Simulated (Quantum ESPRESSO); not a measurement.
**Electronic-structure run, with input and output: ZnSe**

System: ZnSe (F-43m, 2 atoms in the cell).
Method: Kohn-Sham DFT of a periodic cell, r2SCAN, SG15 PBE 1.2, no spin polarisation (Quantum ESPRESSO 7.5).

The structure derives from an entry of the Crystallography Open Database.

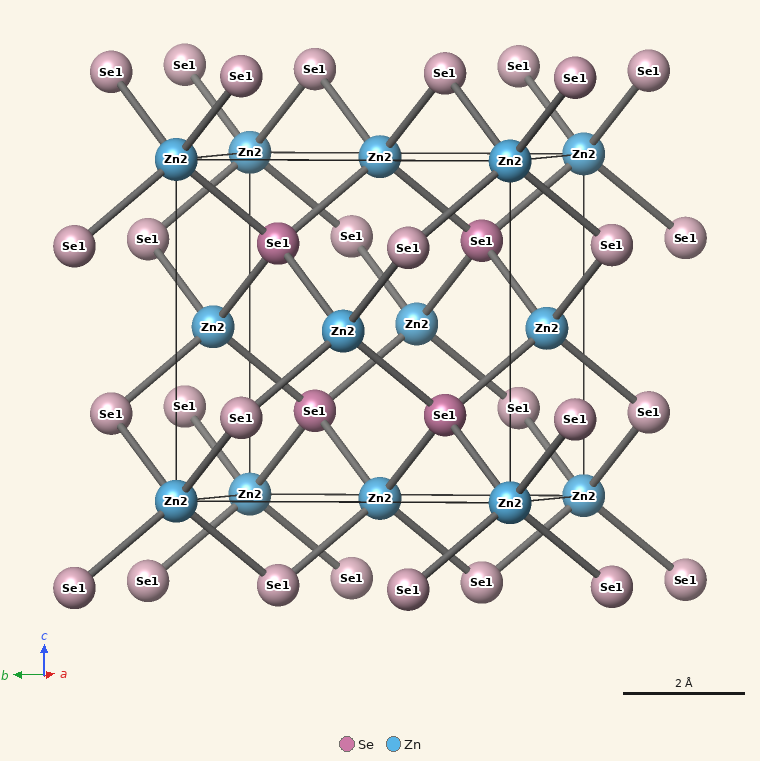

The structure (ball-and-stick view of the cell 4 times as large as that of the calculation, set on its symmetry axes, seen at an oblique angle; neighbours outside the cell are drawn fainter; atoms are numbered from 1 in the order of the input).

### Summary

| quantity | value |
| --- | --- |
| outcome | converged |
| space group (tolerance 0.01 Å) | F-43m (216) |
| electrons treated | 26 |
| free energy | −5706.8247 eV |
| Fermi energy of the self-consistent step | 7.670 eV |
| gap on the k-point mesh | 1.79 eV |
| gap on the band path | 1.79 eV |
| pressure | 0.66 GPa |
| largest force (length of the vector) | under 0.001 eV/Å |
| hardware | 2 threads of Arm Neoverse V1, 24 GiB of memory available, shared host |
| wall time | 8.4 min (CPU time 17 min) |
| peak memory | 0.28 GiB |

Further notes kept with the run: potentials made for another functional. Notes on the run: SCF correction compared to forces is large. Points of doubt noted for this run: potentials made for another functional.

### Input file
```
&CONTROL
  calculation = 'scf'
  prefix = 'pwscf'
  outdir = './tmp'
  pseudo_dir = './pseudo'
  tprnfor = .true.
  tstress = .true.
  disk_io = 'low'
/
&SYSTEM
  ibrav = 0
  nat = 2
  ntyp = 2
  ecutwfc = 70
  nbnd = 20
  input_dft = 'r2scan'
  occupations = 'smearing'
  smearing = 'fd'
  degauss = 0.00367493
  nosym = .true.
/
&ELECTRONS
  conv_thr = 1d-08
  electron_maxstep = 120
  mixing_beta = 0.5
/
ATOMIC_SPECIES
Se    78.9710 Se_ONCV_PBE-1.2.upf
Zn    65.3800 Zn_ONCV_PBE-1.2.upf
CELL_PARAMETERS angstrom
   0.0000000000    2.8338000000    2.8338000000
   2.8338000000    0.0000000000    2.8338000000
   2.8338000000    2.8338000000    0.0000000000
ATOMIC_POSITIONS angstrom
Se     4.2507000000    4.2507000000    4.2507000000
Zn     0.0000000000    0.0000000000    0.0000000000
K_POINTS automatic
6 6 6 0 0 0
```

### File pp_density.in
```
&INPUTPP
  prefix = 'pwscf'
  outdir = './tmp'
  filplot = 'density.dat'
  plot_num = 0
/
&PLOT
  nfile = 1
  filepp(1) = 'density.dat'
  iflag = 3
  output_format = 6
  fileout = 'density.cube'
/
```

### File pp_potential.in
```
&INPUTPP
  prefix = 'pwscf'
  outdir = './tmp'
  filplot = 'potential.dat'
  plot_num = 11
/
&PLOT
  nfile = 1
  filepp(1) = 'potential.dat'
  iflag = 3
  output_format = 6
  fileout = 'potential.cube'
/
```

### File pp_elf.in
```
&INPUTPP
  prefix = 'pwscf'
  outdir = './tmp'
  filplot = 'elf.dat'
  plot_num = 8
/
&PLOT
  nfile = 1
  filepp(1) = 'elf.dat'
  iflag = 3
  output_format = 6
  fileout = 'elf.cube'
/
```

### File bands.in
```
&CONTROL
  calculation = 'bands'
  prefix = 'pwscf'
  outdir = './tmp'
  pseudo_dir = './pseudo'
  disk_io = 'low'
  verbosity = 'high'
/
&SYSTEM
  ibrav = 0
  nat = 2
  ntyp = 2
  ecutwfc = 70
  nbnd = 20
  input_dft = 'r2scan'
  occupations = 'smearing'
  smearing = 'fd'
  degauss = 0.00367493
  nosym = .true.
/
&ELECTRONS
  conv_thr = 1d-08
  electron_maxstep = 120
  mixing_beta = 0.5
  diago_full_acc = .true.
  startingwfc = 'random'
/
ATOMIC_SPECIES
Se    78.9710 Se_ONCV_PBE-1.2.upf
Zn    65.3800 Zn_ONCV_PBE-1.2.upf
CELL_PARAMETERS angstrom
   0.0000000000    2.8338000000    2.8338000000
   2.8338000000    0.0000000000    2.8338000000
   2.8338000000    2.8338000000    0.0000000000
ATOMIC_POSITIONS angstrom
Se     4.2507000000    4.2507000000    4.2507000000
Zn     0.0000000000    0.0000000000    0.0000000000
K_POINTS crystal
60
 0.0000000000  0.0000000000  0.0000000000 1
 0.0625000000  0.0000000000  0.0625000000 1
 0.1250000000  0.0000000000  0.1250000000 1
 0.1875000000  0.0000000000  0.1875000000 1
 0.2500000000  0.0000000000  0.2500000000 1
 0.3125000000  0.0000000000  0.3125000000 1
 0.3750000000  0.0000000000  0.3750000000 1
 0.4375000000  0.0000000000  0.4375000000 1
 0.5000000000  0.0000000000  0.5000000000 1
 0.5000000000  0.0625000000  0.5625000000 1
 0.5000000000  0.1250000000  0.6250000000 1
 0.5000000000  0.1875000000  0.6875000000 1
 0.5000000000  0.2500000000  0.7500000000 1
 0.4375000000  0.3125000000  0.7500000000 1
 0.3750000000  0.3750000000  0.7500000000 1
 0.3375000000  0.3375000000  0.6750000000 1
 0.3000000000  0.3000000000  0.6000000000 1
 0.2625000000  0.2625000000  0.5250000000 1
 0.2250000000  0.2250000000  0.4500000000 1
 0.1875000000  0.1875000000  0.3750000000 1
 0.1500000000  0.1500000000  0.3000000000 1
 0.1125000000  0.1125000000  0.2250000000 1
 0.0750000000  0.0750000000  0.1500000000 1
 0.0375000000  0.0375000000  0.0750000000 1
 0.0000000000  0.0000000000  0.0000000000 1
 0.0625000000  0.0625000000  0.0625000000 1
 0.1250000000  0.1250000000  0.1250000000 1
 0.1875000000  0.1875000000  0.1875000000 1
 0.2500000000  0.2500000000  0.2500000000 1
 0.3125000000  0.3125000000  0.3125000000 1
 0.3750000000  0.3750000000  0.3750000000 1
 0.4375000000  0.4375000000  0.4375000000 1
 0.5000000000  0.5000000000  0.5000000000 1
 0.5250000000  0.4500000000  0.5250000000 1
 0.5500000000  0.4000000000  0.5500000000 1
 0.5750000000  0.3500000000  0.5750000000 1
 0.6000000000  0.3000000000  0.6000000000 1
 0.6250000000  0.2500000000  0.6250000000 1
 0.5833333333  0.2500000000  0.6666666667 1
 0.5416666667  0.2500000000  0.7083333333 1
 0.5000000000  0.2500000000  0.7500000000 1
 0.5000000000  0.2857142857  0.7142857143 1
 0.5000000000  0.3214285714  0.6785714286 1
 0.5000000000  0.3571428571  0.6428571429 1
 0.5000000000  0.3928571429  0.6071428571 1
 0.5000000000  0.4285714286  0.5714285714 1
 0.5000000000  0.4642857143  0.5357142857 1
 0.5000000000  0.5000000000  0.5000000000 1
 0.4821428571  0.4821428571  0.5357142857 1
 0.4642857143  0.4642857143  0.5714285714 1
 0.4464285714  0.4464285714  0.6071428571 1
 0.4285714286  0.4285714286  0.6428571429 1
 0.4107142857  0.4107142857  0.6785714286 1
 0.3928571429  0.3928571429  0.7142857143 1
 0.3750000000  0.3750000000  0.7500000000 1
 0.6250000000  0.2500000000  0.6250000000 1
 0.5937500000  0.1875000000  0.5937500000 1
 0.5625000000  0.1250000000  0.5625000000 1
 0.5312500000  0.0625000000  0.5312500000 1
 0.5000000000  0.0000000000  0.5000000000 1
```

Launched with:
```bash
OMP_NUM_THREADS=1 mpirun -n 2 pw.x -nk 2 -in pw.in > pw.out
OMP_NUM_THREADS=1 mpirun -n 1 pp.x -in pp_density.in > pp_density.out
OMP_NUM_THREADS=1 mpirun -n 1 pp.x -in pp_potential.in > pp_potential.out
OMP_NUM_THREADS=1 mpirun -n 1 pp.x -in pp_elf.in > pp_elf.out
OMP_NUM_THREADS=1 mpirun -n 2 pw.x -nk 2 -in bands.in > bands.out
```

### Output
```
This program is part of the open-source Quantum ESPRESSO suite
     for quantum simulation of materials; please cite
         "P. Giannozzi et al., J. Phys.:Condens. Matter 21 395502 (2009);
         "P. Giannozzi et al., J. Phys.:Condens. Matter 29 465901 (2017);
         "P. Giannozzi et al., J. Chem. Phys. 152 154105 (2020);
          URL
     in publications or presentations arising from this work. More details at

     IMPORTANT: XC functional enforced from input :
     Exchange-correlation= R2SCAN
                           (   0   0   0   0   0 497 498)
     Any further DFT definition will be discarded
     Please, verify this is what you really want

     K-points division:     npool     =       2
     Subspace diagonalization in iterative solution of the eigenvalue problem:
     a serial algorithm will be used

     G-vector sticks info
     --------------------
     sticks:   dense  smooth     PW     G-vecs:    dense   smooth      PW
     Sum        1111    1111    337                24309    24309    4015

     Using Slab Decomposition

     bravais-lattice index     =            0
     lattice parameter (alat)  =       7.5733  a.u.
     unit-cell volume          =     307.1384 (a.u.)^3
     number of atoms/cell      =            2
     number of atomic types    =            2
     number of electrons       =        26.00
     number of Kohn-Sham states=           20
     kinetic-energy cutoff     =      70.0000  Ry
     charge density cutoff     =     280.0000  Ry
     scf convergence threshold =      1.0E-08
     mixing beta               =       0.5000
     number of iterations used =            8  plain     mixing
     Exchange-correlation= R2SCAN
                           (   0   0   0   0   0 497 498)

     celldm(1)=   7.573263  celldm(2)=   0.000000  celldm(3)=   0.000000
     celldm(4)=   0.000000  celldm(5)=   0.000000  celldm(6)=   0.000000

     crystal axes: (cart. coord. in units of alat)
               a(1) = (   0.000000   0.707107   0.707107 )
               a(2) = (   0.707107   0.000000   0.707107 )
               a(3) = (   0.707107   0.707107   0.000000 )

     reciprocal axes: (cart. coord. in units 2 pi/alat)
               b(1) = ( -0.707107  0.707107  0.707107 )
               b(2) = (  0.707107 -0.707107  0.707107 )
               b(3) = (  0.707107  0.707107 -0.707107 )

     PseudoPot. # 1 for Se read from file:
     Se_ONCV_PBE-1.2.upf
     Pseudo is Norm-conserving, Zval =  6.0
     Generated using ONCVPSP code by D. R. Hamann
     Using radial grid of  602 points,  6 beta functions with:
                l(1) =   0
                l(2) =   0
                l(3) =   1
                l(4) =   1
                l(5) =   2
                l(6) =   2

     PseudoPot. # 2 for Zn read from file:
     Zn_ONCV_PBE-1.2.upf
     Pseudo is Norm-conserving, Zval = 20.0
     Generated using ONCVPSP code by D. R. Hamann
     Using radial grid of  602 points,  6 beta functions with:
                l(1) =   0
                l(2) =   0
                l(3) =   1
                l(4) =   1
                l(5) =   2
                l(6) =   2

     atomic species   valence    mass     pseudopotential
     Se                6.00    78.97100     Se( 1.00)
     Zn               20.00    65.38000     Zn( 1.00)

     No symmetry found

   Cartesian axes

     site n.     atom                  positions (alat units)
         1        Se     tau(   1) = (   1.0606602   1.0606602   1.0606602  )
         2        Zn     tau(   2) = (   0.0000000   0.0000000   0.0000000  )

     number of k points=   112  Fermi-Dirac smearing, width (Ry)=  0.0037

     Number of k-points >= 100: set verbosity='high' to print them.

     Dense  grid:    24309 G-vectors     FFT dimensions: (  45,  45,  45)

     WARNING: libxc functional with ID  497 depends
      on external parameters: check the user_guide of
      QE if you need to modify them or to check their
      default values.

     WARNING: libxc functional with ID  498 depends
      on external parameters: check the user_guide of
      QE if you need to modify them or to check their
      default values.

     Initial potential from superposition of free atoms

     starting charge      25.9594, renormalised to      26.0000
     Starting wfcs are random

     Self-consistent Calculation

     iteration #  1     ecut=    70.00 Ry     beta= 0.50
     Davidson diagonalization with overlap
     ethr =  1.00E-02,  avg # of iterations = 11.3

     total energy              =    -419.39787326 Ry
     estimated scf accuracy    <     191.93055646 Ry

     iteration #  2     ecut=    70.00 Ry     beta= 0.50
     Davidson diagonalization with overlap
     ethr =  1.00E-02,  avg # of iterations =  1.0

     total energy              =    -419.43232503 Ry
     estimated scf accuracy    <      43.61465751 Ry

     iteration #  3     ecut=    70.00 Ry     beta= 0.50
     Davidson diagonalization with overlap
     ethr =  1.00E-02,  avg # of iterations =  1.0

     total energy              =    -419.44173181 Ry
     estimated scf accuracy    <       0.51428749 Ry

     iteration #  4     ecut=    70.00 Ry     beta= 0.50
     Davidson diagonalization with overlap
     ethr =  1.98E-03,  avg # of iterations =  1.0

     total energy              =    -419.44375353 Ry
     estimated scf accuracy    <       0.00120749 Ry

     iteration #  5     ecut=    70.00 Ry     beta= 0.50
     Davidson diagonalization with overlap
     ethr =  4.64E-06,  avg # of iterations =  5.4

     total energy              =    -419.44388108 Ry
     estimated scf accuracy    <       0.00336220 Ry

     iteration #  6     ecut=    70.00 Ry     beta= 0.50
     Davidson diagonalization with overlap
     ethr =  4.64E-06,  avg # of iterations =  1.0

     total energy              =    -419.44387325 Ry
     estimated scf accuracy    <       0.00065640 Ry

     iteration #  7     ecut=    70.00 Ry     beta= 0.50
     Davidson diagonalization with overlap
     ethr =  2.52E-06,  avg # of iterations =  1.0

     total energy              =    -419.44387679 Ry
     estimated scf accuracy    <       0.00001634 Ry

     iteration #  8     ecut=    70.00 Ry     beta= 0.50
     Davidson diagonalization with overlap
     ethr =  6.28E-08,  avg # of iterations =  1.0

     total energy              =    -419.44387692 Ry
     estimated scf accuracy    <       0.00000486 Ry

     iteration #  9     ecut=    70.00 Ry     beta= 0.50
     Davidson diagonalization with overlap
     ethr =  1.87E-08,  avg # of iterations =  1.0

     total energy              =    -419.44387697 Ry
     estimated scf accuracy    <       0.00000072 Ry

     iteration # 10     ecut=    70.00 Ry     beta= 0.50
     Davidson diagonalization with overlap
     ethr =  2.78E-09,  avg # of iterations =  1.0

     total energy              =    -419.44387696 Ry
     estimated scf accuracy    <       0.00000486 Ry

     iteration # 11     ecut=    70.00 Ry     beta= 0.50
     Davidson diagonalization with overlap
     ethr =  2.78E-09,  avg # of iterations =  1.0

     total energy              =    -419.44387696 Ry
     estimated scf accuracy    <       0.00000074 Ry

     iteration # 12     ecut=    70.00 Ry     beta= 0.50
     Davidson diagonalization with overlap
     ethr =  2.78E-09,  avg # of iterations =  1.0

     total energy              =    -419.44387697 Ry
     estimated scf accuracy    <       0.00000018 Ry

     iteration # 13     ecut=    70.00 Ry     beta= 0.50
     Davidson diagonalization with overlap
     ethr =  6.83E-10,  avg # of iterations =  1.0

     total energy              =    -419.44387697 Ry
     estimated scf accuracy    <       0.00000006 Ry

     iteration # 14     ecut=    70.00 Ry     beta= 0.50
     Davidson diagonalization with overlap
     ethr =  2.24E-10,  avg # of iterations =  1.0

     total energy              =    -419.44387697 Ry
     estimated scf accuracy    <       0.00000004 Ry

     iteration # 15     ecut=    70.00 Ry     beta= 0.50
     Davidson diagonalization with overlap
     ethr =  1.65E-10,  avg # of iterations =  1.0

     total energy              =    -419.44387697 Ry
     estimated scf accuracy    <       0.00000003 Ry

     iteration # 16     ecut=    70.00 Ry     beta= 0.50
     Davidson diagonalization with overlap
     ethr =  1.13E-10,  avg # of iterations =  1.0

     End of self-consistent calculation

     Number of k-points >= 100: set verbosity='high' to print the bands.

     the Fermi energy is     7.6700 ev

!    total energy              =    -419.44387697 Ry
     estimated scf accuracy    <          1.1E-09 Ry
     smearing contrib. (-TS)   =      -0.00000000 Ry
     internal energy E=F+TS    =    -419.44387697 Ry

     The total energy is F=E-TS. E is the sum of the following terms:
     one-electron contribution =    -353.95629481 Ry
     hartree contribution      =     179.93781232 Ry
     xc contribution           =     -40.81090679 Ry
     ewald contribution        =    -204.61448768 Ry

     convergence has been achieved in  16 iterations

     Forces acting on atoms (cartesian axes, Ry/au):

     atom    1 type  1   force =     0.00000002   -0.00000000    0.00000000
     atom    2 type  2   force =    -0.00000002    0.00000000   -0.00000000

     Total force =     0.000000     Total SCF correction =     0.000000
     SCF correction compared to forces is large: reduce conv_thr to get better values

     Computing stress (Cartesian axis) and pressure

          total   stress  (Ry/bohr**3)                   (kbar)     P=        6.57
   0.00004463   0.00000000   0.00000000            6.57        0.00        0.00
   0.00000000   0.00004463  -0.00000000            0.00        6.57       -0.00
   0.00000000  -0.00000000   0.00004463            0.00       -0.00        6.57

=------------------------------------------------------------------------------=
   JOB DONE.
=------------------------------------------------------------------------------=
```

### File pp_potential.out
```
This program is part of the open-source Quantum ESPRESSO suite
     for quantum simulation of materials; please cite
         "P. Giannozzi et al., J. Phys.:Condens. Matter 21 395502 (2009);
         "P. Giannozzi et al., J. Phys.:Condens. Matter 29 465901 (2017);
         "P. Giannozzi et al., J. Chem. Phys. 152 154105 (2020);
          URL
     in publications or presentations arising from this work. More details at

     ./tmp/pwscf.save/

     WARNING: libxc functional with ID  497 depends
      on external parameters: check the user_guide of
      QE if you need to modify them or to check their
      default values.

     WARNING: libxc functional with ID  498 depends
      on external parameters: check the user_guide of
      QE if you need to modify them or to check their
      default values.

     IMPORTANT: XC functional enforced from input :
     Exchange-correlation= R2SCAN
                           (   0   0   0   0   0 497 498)
     Any further DFT definition will be discarded
     Please, verify this is what you really want

     G-vector sticks info
     --------------------
     sticks:   dense  smooth     PW     G-vecs:    dense   smooth      PW
     Sum        1111    1111    337                24309    24309    4015

     Using Slab Decomposition

     Reading meta-gga kinetic term

     Calling punch_plot, plot_num =  11
     Writing data to file  potential.dat
     Reading data from file  potential.dat

     Writing data to be plotted to file potential.cube
     Plot Type: 3D                     Output format: Gaussian cube

=------------------------------------------------------------------------------=
   JOB DONE.
=------------------------------------------------------------------------------=
```

### File pp_elf.out
```
This program is part of the open-source Quantum ESPRESSO suite
     for quantum simulation of materials; please cite
         "P. Giannozzi et al., J. Phys.:Condens. Matter 21 395502 (2009);
         "P. Giannozzi et al., J. Phys.:Condens. Matter 29 465901 (2017);
         "P. Giannozzi et al., J. Chem. Phys. 152 154105 (2020);
          URL
     in publications or presentations arising from this work. More details at

     ./tmp/pwscf.save/

     WARNING: libxc functional with ID  497 depends
      on external parameters: check the user_guide of
      QE if you need to modify them or to check their
      default values.

     WARNING: libxc functional with ID  498 depends
      on external parameters: check the user_guide of
      QE if you need to modify them or to check their
      default values.

     IMPORTANT: XC functional enforced from input :
     Exchange-correlation= R2SCAN
                           (   0   0   0   0   0 497 498)
     Any further DFT definition will be discarded
     Please, verify this is what you really want

     G-vector sticks info
     --------------------
     sticks:   dense  smooth     PW     G-vecs:    dense   smooth      PW
     Sum        1111    1111    337                24309    24309    4015

     Using Slab Decomposition

     Reading meta-gga kinetic term

     Calling punch_plot, plot_num =   8
     Message from routine do_elf_kin:
     elf/kin + US not fully implemented
     Writing data to file  elf.dat
     Reading data from file  elf.dat

     Writing data to be plotted to file elf.cube
     Plot Type: 3D                     Output format: Gaussian cube

=------------------------------------------------------------------------------=
   JOB DONE.
=------------------------------------------------------------------------------=
```

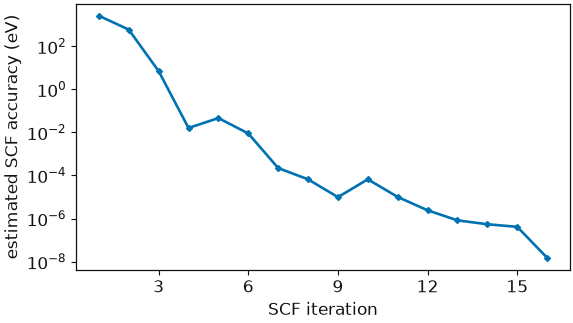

Convergence of the self-consistent field: estimated SCF accuracy against the iteration. The field takes 16 iterations in all.
